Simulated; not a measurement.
Read the following structure.

```
CELL_PARAMETERS angstrom
5.97021 0.00000 0.00000
0.00000 5.97021 0.00000
0.00000 0.00000 5.97021
ATOMIC_POSITIONS crystal
Yb 0.50000 0.00000 0.00000
As 0.00000 0.00000 0.00000
Yb 0.50000 0.50000 0.50000
As 0.00000 0.50000 0.50000
Yb 0.00000 0.00000 0.50000
As 0.50000 0.00000 0.50000
Yb 0.00000 0.50000 0.00000
As 0.50000 0.50000 0.00000
```

Question: Characterise the structure given above.

Answer: Its composition is YbAs. Its lattice is face-centred cubic, its space group Fm-3m (No. 225). The arrangement is known as rock salt (NaCl type). The cell comprises 4 formula units: 4 Yb, 4 As. The neighbours of Yb are six As in an octahedral arrangement at 2.99 Å. Each As atom has six Yb in an octahedral arrangement at 2.99 Å around it. The bonds build a three-dimensional framework.

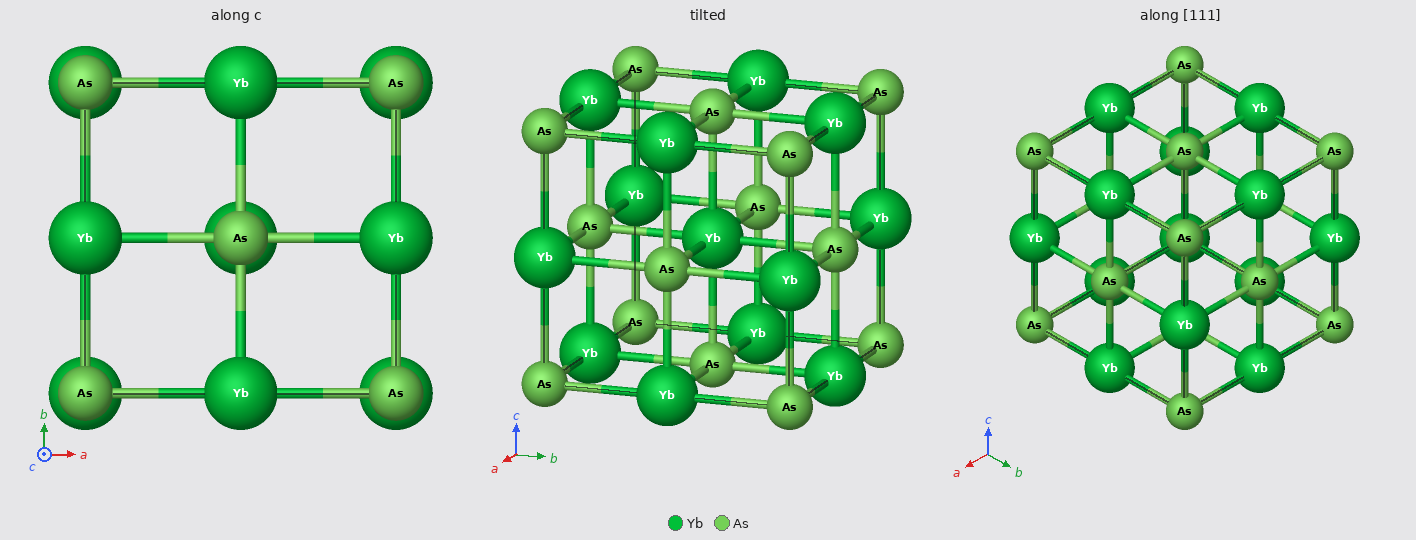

View along the c axis, slightly off an axis and along [111], drawn as a ball-and-stick model. The frame is the conventional unit cell; atoms at its boundary are shown with their periodic copies.

Starting structure: a structure listed in the Materials Project. Earlier steps of the study may have refined or changed the cell and positions. The program was used for an electronic-structure calculation on it.

At this level of theory the cell isn't at rest (stretched, at -5 GPa), so its distances can differ from those at equilibrium, the more so the softer the solid.

Cost: the run behind this (2 atoms in its input) took 67 s on one thread (processor not recorded). The command was `dft run input.yaml --threads 1 --pin off --max-ram 3072MiB --backend cpu --events-out ev --progress --plain --runs-dir out`. The program was a development build.
